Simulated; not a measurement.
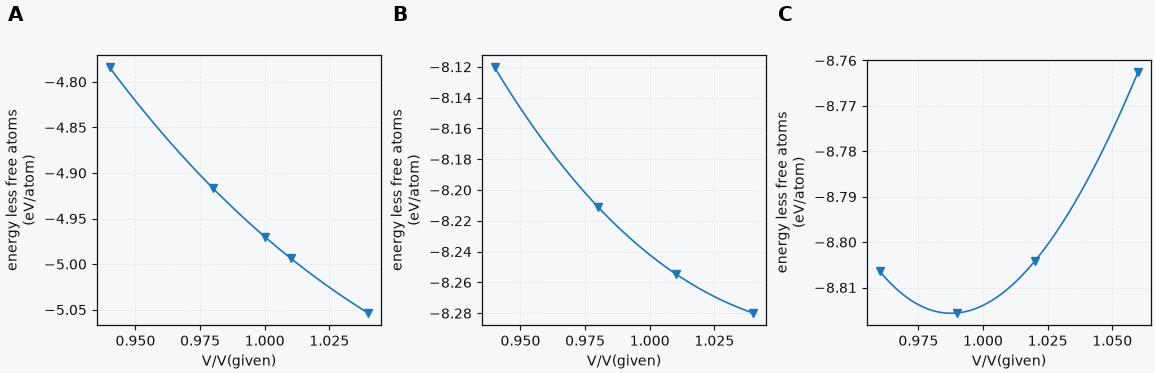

Each panel shows the energy less free atoms against V/V(given) for one of these solids: AgB₂, P6/mmm (No. 191), 8.4 Å³/atom; HfRh₃, Pm-3m (No. 221), 15.0 Å³/atom; TaCuN₂, R-3m (No. 166), 12.4 Å³/atom.

Computed with an electronic-structure code: periodic Kohn-Sham DFT of a crystal at fixed atoms, scaled to the stated factor times the given cell; pressure positive in compression, energy less spherical unpolarised free atoms. Level: PBEsol.

> Match the panels to the solids.

A is AgB₂ (energy less free atoms from −5.0537 eV/atom to −4.7842 eV/atom); B is TaCuN₂ (energy less free atoms from −8.2799 eV/atom to −8.1204 eV/atom); C is HfRh₃ (energy less free atoms from −8.8156 eV/atom to −8.7625 eV/atom).

For AgB₂, limits of the calculation: the volumes run don't bracket the minimum of the energy, so any equilibrium value is extrapolated; the atomic fractions, and in a volume scan the shape, are frozen while scaling, which makes layered, chain and framework solids too stiff.

For HfRh₃, limits of the calculation: no spin-orbit coupling on heavy atoms.

For TaCuN₂, limits of the calculation: no spin-orbit coupling on heavy atoms; the volumes run don't bracket the minimum of the energy, so any equilibrium value is extrapolated; the atomic fractions, and in a volume scan the shape, are frozen while scaling, which makes layered, chain and framework solids too stiff.

Timing: 13 timed runs behind this (inputs of 3 to 4 atoms) took 47 s to 4.7 min of wall time each (median 1.7 min), on one thread of Arm Neoverse V1 or Arm Neoverse V2. Launch command: `dft run input.yaml --threads 1 --pin off --max-ram 4096MiB --backend cpu --events-out ev --progress --plain --runs-dir out`. The hosts were shared with other jobs. The program was a development build.
